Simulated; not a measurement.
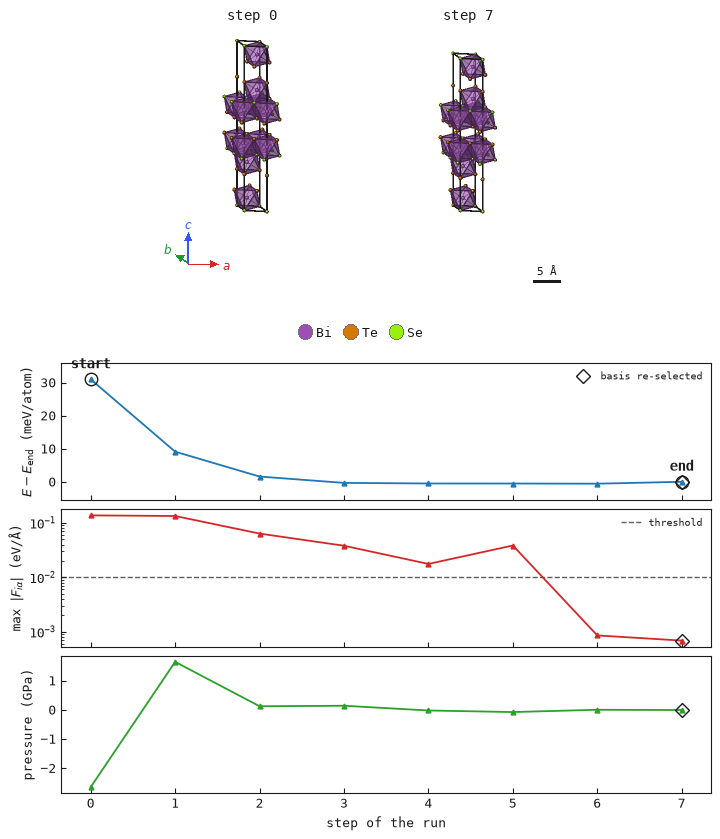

First and last geometry of a relaxation of crystalline Bi2Te2Se (set up in R-3m), with the history of the run. A polyhedral model of the conventional cell (3 times the calculation's cell), seen slightly off an axis. Lengths and directions refer to the drawn axes.

The run lets cell and atoms move.

Theory: Kohn-Sham DFT of a periodic cell, LDA, built-in PAW.

Input file:
```yaml
crystal:
  lattice:
    - [2.1609687617, 1.2476358963, 10.5855712543]
    - [-2.1609687617, 1.2476358963, 10.5855712543]
    - [0.0, -2.4952717926, 10.5855712543]
  atoms:
    - { symbol: Bi, position: [0.39172124, 0.39172124, 0.39172124] }
    - { symbol: Bi, position: [0.60827876, 0.60827876, 0.60827876] }
    - { symbol: Te, position: [0.78040487, 0.78040487, 0.78040487] }
    - { symbol: Te, position: [0.21959513, 0.21959513, 0.21959513] }
    - { symbol: Se, position: [0.0, 0.0, 0.0] }
hamiltonian:
  xc: lda
  pseudopotentials: { kind: paw }
kpoints:
  mp_grid: { grid: [7, 7, 7] }
scf:
  occupations: { method: fermi_dirac, width: 0.05 }
output:
  forces: true
  stress: true
  eigenvalues: true
relax:
  f_tol: 0.01
  max_steps: 40
  cell: { stress_tol: 0.05 }
```

Launched with:
```bash
dft run input.yaml --threads 2 --pin off --max-ram 5632MiB --backend cpu --events-out ev --progress --plain --runs-dir out
```

Read the history and describe the run.

Answer. It converged. After 6 accepted moves (7 points after the start) the energy has fallen by 31.0 meV per atom. Largest force component: 0.14 eV/Å at the start, 0.00069 eV/Å at the end. Pressure: −2.65 GPa at the start and −0.01 GPa at the end. At 1 point the geometry stayed and the basis and grid were re-selected for the new cell (energy shift of 0.6 meV per atom at most each time). The largest moves relative to the cell, 0.23 Å, are those of Te atoms. Largest moves by element: Te 0.23 Å, Bi 0.09 Å. Se stays in place. Cell: a = b 4.322 → 4.263 Å (−1.4 %), c 31.757 → 29.326 Å (−7.7 %). Volume −10.2 %. Near-neighbour distances that change, for instance: Bi–Se 3.109 → 3.052 Å, Bi–Te 3.052 → 3.024 Å. The space group stays R-3m (No. 166).

Run time: a run of the LDA cell relaxation behind this (5 atoms in its input) needed 85 s of wall time on 2 threads of Arm Neoverse V1, with a peak memory of 0.61 GiB. The host was shared, so the time is rough. The program was a development build.
